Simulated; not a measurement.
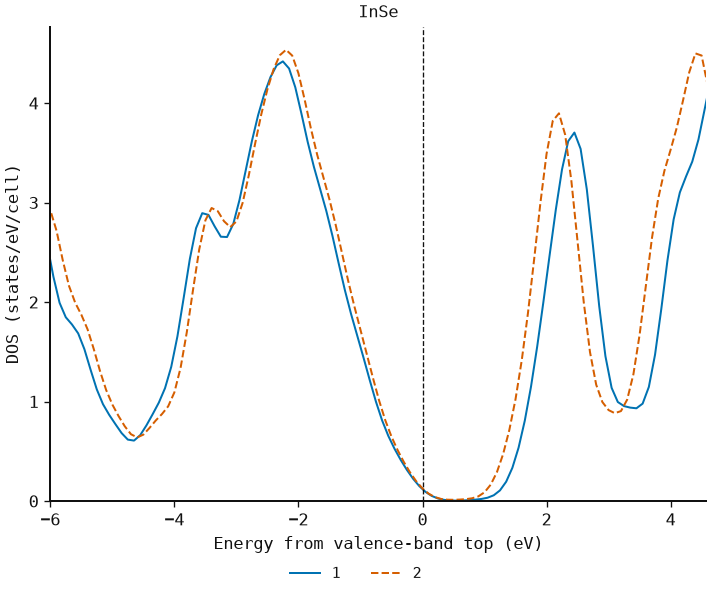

Total densities of states of InSe, space group R3m (No. 160), 4 atoms in the primitive cell (a = 4.000 Å, c = 25.320 Å (hexagonal axes)), by two methods on the same cell. The DOS curves are built from the levels of the k mesh with Gaussians 0.55 eV wide, which also blur the band edges; ripples of that width can come from the mesh. Each is counted from its own valence-band top.

Q: Which curve is which? The methods: RPBE, r2SCAN (LAPW).

A: 1 is r2SCAN (LAPW); 2 is RPBE. r2SCAN (LAPW) gives a gap of 0.88 eV and RPBE gives a gap of 0.58 eV.

Settings. r2SCAN (LAPW): all-electron LAPW, no spin polarisation, no spin-orbit coupling, 8×8×8 k mesh, Fermi-Dirac smearing of 0.05 eV. RPBE: built-in PAW, no spin polarisation, no spin-orbit coupling, 8×8×8 k mesh, 420 eV cutoff, Fermi-Dirac smearing of 0.05 eV.

Gaps are the smallest over all k points computed. The two runs differ in basis as well. The cell is at 4 GPa in RPBE and 1 GPa in r2SCAN (LAPW). Spin-orbit coupling is left out, which matters for In and Se. LDA, GGA and most meta-GGA functionals understate gaps. RPBE: the PAW data sets were made with another functional.

Wall times with 4 atoms in the input: RPBE band structure, 24 s on 2 threads of Arm Neoverse V2; r2SCAN band structure, 1.7 min on 2 threads of AMD EPYC 7R43 (Zen 3). Launch command of the longer: `dft run input.yaml --threads 2 --pin off --max-ram 6144MiB --backend cpu --events-out ev --progress --plain --runs-dir out`. Each time covers all that its run computed. The hosts were shared with other jobs. The program was a development build.
